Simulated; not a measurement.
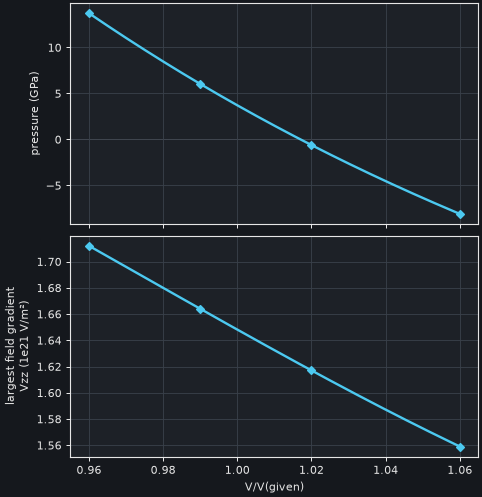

Plotted: pressure and largest field gradient Vzz against V/V(given) for SiC, space group P6_3mc (No. 186).

Cell as given: a = 3.076 Å, b = 3.076 Å, c = 5.048 Å, α = 90.00°, β = 90.00°, γ = 120.00°; 4 atoms.

How it was computed, with an electronic-structure code: periodic Kohn-Sham DFT of a crystal at fixed atoms, scaled to the stated factor times the given cell; pressure positive in compression. Level: PBE.

- method: all-electron PAW
- relativity: scalar
- k mesh: 15×15×8
- occupations: Fermi–Dirac
- smearing width: 0.08 eV
- nucleus: Gaussian

V(given) is 10.34 Å³/atom.

### What does the pressure do across the range?

It falls from 13.7 GPa at V/V(given) 0.96 to −8.1 GPa at 1.06, and changes sign near 1.02.

### Read off the course of the largest field gradient Vzz.

It falls from 1.712 1e21 V/m² at V/V(given) 0.96 to 1.559 1e21 V/m² at 1.06.

Limits of the calculation: the atomic fractions, and in a volume scan the shape, are frozen while scaling, which makes layered, chain and framework solids too stiff.

The computed values:

```json
{"V/V(given)": "0.96", "pressure (GPa)": "13.7", "largest field gradient Vzz (1e21 V/m²)": "1.712"}
{"V/V(given)": "0.99", "pressure (GPa)": "6.0", "largest field gradient Vzz (1e21 V/m²)": "1.664"}
{"V/V(given)": "1.02", "pressure (GPa)": "-0.6", "largest field gradient Vzz (1e21 V/m²)": "1.617"}
{"V/V(given)": "1.06", "pressure (GPa)": "-8.1", "largest field gradient Vzz (1e21 V/m²)": "1.559"}
```

Time and hardware: 4 timed runs behind this (inputs of 4 atoms) took 18 to 20 s of wall time each, on one thread of Intel Xeon Platinum 8488C (Sapphire Rapids). Launch command: `dft run input.yaml --threads 1 --pin off --max-ram 4096MiB --backend cpu --events-out ev --progress --plain --runs-dir out`. The hosts were shared, so the times are rough. The program was a development build.
